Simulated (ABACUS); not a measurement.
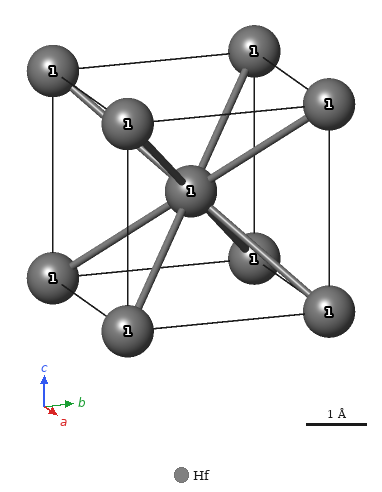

*The structure as given in the input (ball-and-stick view of the cell 2 times as large as that of the calculation, set on its symmetry axes, seen slightly off an axis; atoms are numbered from 1 in the order of the input).*

Hf: geometry relaxation (part 1 of 2)

System: Hf (1 atom in the cell).
Method: Kohn-Sham DFT of a periodic cell, PBE, SPMS ONCV 1.0 PBE, no spin polarisation (ABACUS 3.10.1).

The structure derives from an entry of the Crystallography Open Database.

What the program printed
```
ABACUS v3.10.1

               Atomic-orbital Based Ab-initio Computation at UStc

 ------------------------------------------------------------------------------------

 READING GENERAL INFORMATION
                           global_out_dir = OUT.Hf/
                           global_in_card = INPUT
                               pseudo_dir = ./
                              orbital_dir =
                                    DSIZE = 4
                                    GSIZE = 1

 READING UNITCELL INFORMATION
                                    ntype = 1
                  lattice constant (Bohr) = 6.82191
              lattice constant (Angstrom) = 3.61

 READING ATOM TYPE 1
                               atom label = Hf
                      L=0, number of zeta = 1
                      L=1, number of zeta = 1
                      L=2, number of zeta = 1
             number of atom for this type = 1

                        TOTAL ATOM NUMBER = 1
DIRECT COORDINATES
    atom                   x                   y                   z     mag                  vx                  vy                  vz
taud_Hf1            0.0000000000        0.0000000000        0.0000000000  0.0000        0.0000000000        0.0000000000        0.0000000000

                          Volume (Bohr^3) = 158.741
                             Volume (A^3) = 23.5229

 Lattice vectors: (Cartesian coordinate: in unit of a_0)
                 +0.5                +0.5                +0.5
                 -0.5                +0.5                +0.5
                 -0.5                -0.5                +0.5
 Reciprocal vectors: (Cartesian coordinate: in unit of 2 pi/a_0)
                   +1                  -0                  +1
                   -1                  +1                  -0
                   +0                  -1                  +1
 The esolver type has been set to : ksdft_pw

                PAO radial cut off (Bohr) = 10

 Read in pseudopotential file is 72_Hf_12_2.3_3.0_pbe_n_v1.0.upf
                     pseudopotential type = NC
          exchange-correlation functional = PBE
                 nonlocal core correction = 1
                        valence electrons = 12
                                     lmax = 3
                           number of zeta = 4
                     number of projectors = 8
                           L of projector = 0
                           L of projector = 0
                           L of projector = 1
                           L of projector = 1
                           L of projector = 2
                           L of projector = 2
                           L of projector = 3
                           L of projector = 3
     initial pseudo atomic orbital number = 10

 SETUP THE ELECTRONS NUMBER
            electron number of element Hf = 12
      total electron number of element Hf = 12
            AUTOSET number of electrons:  = 12
                           occupied bands = 6
                                   NBANDS = 10
                                   NLOCAL = 9

%%%%%%%%%%%%%%%%%%%%%%%%%%%%%%%%%%%%%%%%%%%%%%%%%%%%%%%%%%%%%%%%%%%%%%%%%%%%%%%%%%%%%%%%%%%%%%%%%%%%%%%%%%
 Warning: the number of valence electrons in pseudopotential > 4 for Hf: [Xe] 4f14 5d2 6s2
 Pseudopotentials with additional electrons can yield (more) accurate outcomes, but may be less efficient.
 If you're confident that your chosen pseudopotential is appropriate, you can safely ignore this warning.
%%%%%%%%%%%%%%%%%%%%%%%%%%%%%%%%%%%%%%%%%%%%%%%%%%%%%%%%%%%%%%%%%%%%%%%%%%%%%%%%%%%%%%%%%%%%%%%%%%%%%%%%%%

 SETUP THE PLANE WAVE BASIS
 energy cutoff for charge/potential (unit:Ry) = 240
            fft grid for charge/potential = [ 30, 30, 30 ]
                        fft grid division = [ 1, 1, 1 ]
        big fft grid for charge/potential = [ 30, 30, 30 ]
                                     nbxx = 27000
                                     nrxx = 27000

 SETUP PLANE WAVES FOR CHARGE/POTENTIAL
                    number of plane waves = 10005
                         number of sticks = 627

 PARALLEL PW FOR CHARGE/POTENTIAL
     PROC   COLUMNS(POT)             PW
        1            627          10005
 --------------- sum -------------------
        1            627          10005
                            number of |g| = 132
                                  max |g| = 282
                                  min |g| = 0

----------- Double Check Mixing Parameters Begin ------------
mixing_type: broyden
mixing_beta: 0.7
mixing_gg0: 1
mixing_gg0_min: 0.1
mixing_ndim: 8
----------- Double Check Mixing Parameters End ------------

 LATTICE VECTORS: (CARTESIAN COORDINATE: IN UNIT OF A0)
                 +0.5                +0.5                +0.5
                 -0.5                +0.5                +0.5
                 -0.5                -0.5                +0.5
                       right hand lattice = 1
                                   NORM_A = 0.866025
                                   NORM_B = 0.866025
                                   NORM_C = 0.866025
                           ALPHA (DEGREE) = 70.5288
                           BETA  (DEGREE) = 109.471
                           GAMMA (DEGREE) = 70.5288

 The lattice vectors have been changed (STRU_SIMPLE.cif)

(for optimal symmetric configuration:)
                             BRAVAIS TYPE = 2
                     BRAVAIS LATTICE NAME = 02. Cubic I (body-centered)
                                    ibrav = 2
                                    IBRAV = 2
                                  BRAVAIS = BODY CENTERED CUBIC
                       LATTICE CONSTANT A = 1
Original cell was already a primitive cell.
                        ROTATION MATRICES = 48
              PURE POINT GROUP OPERATIONS = 48
                   SPACE GROUP OPERATIONS = 48
                              POINT GROUP = O_h
               POINT GROUP IN SPACE GROUP = O_h

 SETUP K-POINTS
                                    nspin = 1
                   Input type of k points = Monkhorst-Pack(Gamma)
                                   nkstot = 512
                       right hand lattice = 1
(for reciprocal lattice: )
                             BRAVAIS TYPE = 3
                     BRAVAIS LATTICE NAME = 03. Cubic F (face-centered)
                                    ibrav = 3
                       right hand lattice = 1
(for k-lattice: )
                             BRAVAIS TYPE = 3
                     BRAVAIS LATTICE NAME = 03. Cubic F (face-centered)
                                    ibrav = 3
                       right hand lattice = 1
                        ROTATION MATRICES = 48
                               nkstot_ibz = 29
K-POINTS REDUCTION ACCORDING TO SYMMETRY
     IBZ    DIRECT_X    DIRECT_Y    DIRECT_Z  WEIGHT  ibz2bz
       1  0.00000000  0.00000000  0.00000000  0.0020       0
       2  0.12500000  0.12500000  0.00000000  0.0234       1
       3  0.25000000  0.25000000  0.00000000  0.0234       2
       4  0.37500000  0.37500000  0.00000000  0.0234       3
       5  0.50000000  0.50000000  0.00000000  0.0117       4
       6  0.12500000  0.25000000  0.12500000  0.0469      10
       7  0.25000000  0.37500000  0.12500000  0.0938      11
       8  0.37500000  0.50000000  0.12500000  0.0938      12
       9  0.25000000  0.50000000  0.25000000  0.0469      20
      10  0.37500000 -0.25000000  0.37500000  0.0469      21
      11  0.12500000  0.12500000  0.12500000  0.0117      73
      12  0.25000000  0.25000000  0.12500000  0.0469      74
      13  0.37500000  0.37500000  0.12500000  0.0469      75
      14  0.50000000  0.50000000  0.12500000  0.0234      76
      15  0.25000000  0.37500000  0.25000000  0.0469      83
      16  0.37500000  0.50000000  0.25000000  0.0938      84
      17  0.12500000  0.37500000  0.12500000  0.0156      89
      18  0.37500000 -0.37500000  0.37500000  0.0156      93
      19  0.25000000  0.50000000  0.12500000  0.0469      97
      20  0.37500000 -0.12500000  0.37500000  0.0234     105
      21  0.37500000 -0.25000000  0.25000000  0.0469     106
      22  0.25000000  0.25000000  0.25000000  0.0117     146
      23  0.37500000  0.37500000  0.25000000  0.0469     147
      24  0.50000000  0.50000000  0.25000000  0.0234     148
      25  0.37500000  0.50000000  0.37500000  0.0469     156
      26  0.25000000 -0.25000000  0.25000000  0.0039     178
      27  0.37500000  0.37500000  0.37500000  0.0117     219
      28  0.50000000  0.50000000  0.37500000  0.0234     220
      29  0.50000000  0.50000000  0.50000000  0.0020     292

                               nkstot now = 29
[... K-POINTS DIRECT COORDINATES: 29 rows ...]

           k-point number in this process = 8
       minimum distributed K point number = 7
[... stars of the k points ...]

[... K-POINTS CARTESIAN COORDINATES: 8 rows ...]

[... K-POINTS DIRECT COORDINATES: 8 rows ...]

 SETUP PLANE WAVES FOR WAVE FUNCTIONS
     energy cutoff for wavefunc (unit:Ry) = 60
              fft grid for wave functions = [ 30, 30, 30 ]
                    number of plane waves = 1553
                         number of sticks = 181

 PARALLEL PW FOR WAVE FUNCTIONS
     PROC   COLUMNS(POT)             PW
        1            181           1553
 --------------- sum -------------------
        1            181           1553

 SETUP NONLOCAL PSEUDOPOTENTIALS IN PLANE WAVE BASIS
 Hf non-local projectors:
 projector 1 L=0
 projector 2 L=0
 projector 3 L=1
 projector 4 L=1
 projector 5 L=2
 projector 6 L=2
 projector 7 L=3
 projector 8 L=3
      TOTAL NUMBER OF NONLOCAL PROJECTORS = 32

 Init Non-Local PseudoPotential table :
 Init Non-Local-Pseudopotential done.

                                     npwx = 1260

 Make real space PAO into reciprocal space.
       max mesh points in Pseudopotential = 1001
     dq(describe PAO in reciprocal space) = 0.01
                                    max q = 1557

 number of pseudo atomic orbitals for Hf is 4
WARNING: norm of atomic wavefunction # 3 of atomic type Hf is 0.999757, renormalized
WARNING: norm of atomic wavefunction # 4 of atomic type Hf is 0.999781, renormalized

 -------------------------------------------
 STEP OF RELAXATION : 1
 -------------------------------------------
                                 init_chg = atomic

 PW ALGORITHM --------------- ION=   1  ELEC=   1--------------------------------
 Notice: Threshold on eigenvalues was too large.
 hsover_error=0.12 > DRHO=0.0165459
 Origin diag ethr = 0.01
 New diag ethr = 0.000137883

 Density error is 0.0177518464191
                          Error Threshold = 0.000137882872199
----------------------------------------------------------
     Energy           Rydberg                 eV
----------------------------------------------------------
 E_KohnSham     -112.9469089696      -1536.7215334742
 E_Harris       -113.6736412590      -1546.6092335297
 E_Fermi        0.9936229045         13.5189331651
----------------------------------------------------------

 PW ALGORITHM --------------- ION=   1  ELEC=   2--------------------------------

 Density error is 0.000557722149979
                          Error Threshold = 0.000147932053492
----------------------------------------------------------
     Energy           Rydberg                 eV
----------------------------------------------------------
 E_KohnSham     -112.9489565738      -1536.7493925587
 E_Harris       -113.0083456420      -1537.5574222845
 E_Fermi        0.9802498099         13.3369828780
----------------------------------------------------------

 PW ALGORITHM --------------- ION=   1  ELEC=   3--------------------------------

 Density error is 3.56253941544e-05
                          Error Threshold = 4.64768458316e-06
----------------------------------------------------------
     Energy           Rydberg                 eV
----------------------------------------------------------
 E_KohnSham     -112.9489899952      -1536.7498472802
 E_Harris       -112.9597700769      -1536.8965178163
 E_Fermi        0.9788398928         13.3177999721
----------------------------------------------------------

 PW ALGORITHM --------------- ION=   1  ELEC=   4--------------------------------

 Density error is 1.30767772368e-06
                          Error Threshold = 2.9687828462e-07
----------------------------------------------------------
     Energy           Rydberg                 eV
----------------------------------------------------------
 E_KohnSham     -112.9489938605      -1536.7498998702
 E_Harris       -112.9431072067      -1536.6698078363
 E_Fermi        0.9784811757         13.3129193751
----------------------------------------------------------

 PW ALGORITHM --------------- ION=   1  ELEC=   5--------------------------------

 Density error is 6.90461719032e-08
                          Error Threshold = 1.0897314364e-08
----------------------------------------------------------
     Energy           Rydberg                 eV
----------------------------------------------------------
 E_KohnSham     -112.9489941483      -1536.7499037855
 E_Harris       -112.9503484692      -1536.7683302663
 E_Fermi        0.9786429001         13.3151197485
----------------------------------------------------------

 PW ALGORITHM --------------- ION=   1  ELEC=   6--------------------------------

 Density error is 6.73865421905e-11
                          Error Threshold = 5.7538476586e-10
----------------------------------------------------------
     Energy           Rydberg                 eV
----------------------------------------------------------
 E_KohnSham     -112.9489941596      -1536.7499039386
 E_KS(sigma->0) -112.9483953834      -1536.7417571718
 E_Harris       -112.9489893163      -1536.7498380428
 E_band         -11.2010128840       -152.3975985940
 E_one_elec     -24.1240167771       -328.2240868156
 E_Hartree      15.6585333656        213.0452760949
 E_xc           -27.6637218916       -376.3842456130
 E_Ewald        -76.8185913043       -1045.1705540711
 E_entropy(-TS) -0.0011975522        -0.0162935337
 E_descf        0.0000000000         0.0000000000
 E_exx          0.0000000000         0.0000000000
 E_Fermi        0.9786168168         13.3147648670
----------------------------------------------------------

 charge density convergence is achieved
 final etot is -1536.7499039 eV
 EFERMI = 13.314764867 eV

 STATE ENERGY(eV) AND OCCUPATIONS    NSPIN == 1
[... levels at 8 further k points ...]

------------------------------------------------------------------------------------------
 TOTAL-FORCE (eV/Angstrom)
------------------------------------------------------------------------------------------
                       Hf1         0.0000000000         0.0000000000         0.0000000000
```

Hardware: 4 MPI ranks of Intel Xeon 6975P-C (Granite Rapids). Launch command: `OMP_NUM_THREADS=1 mpirun -np 4 abacus > log`.
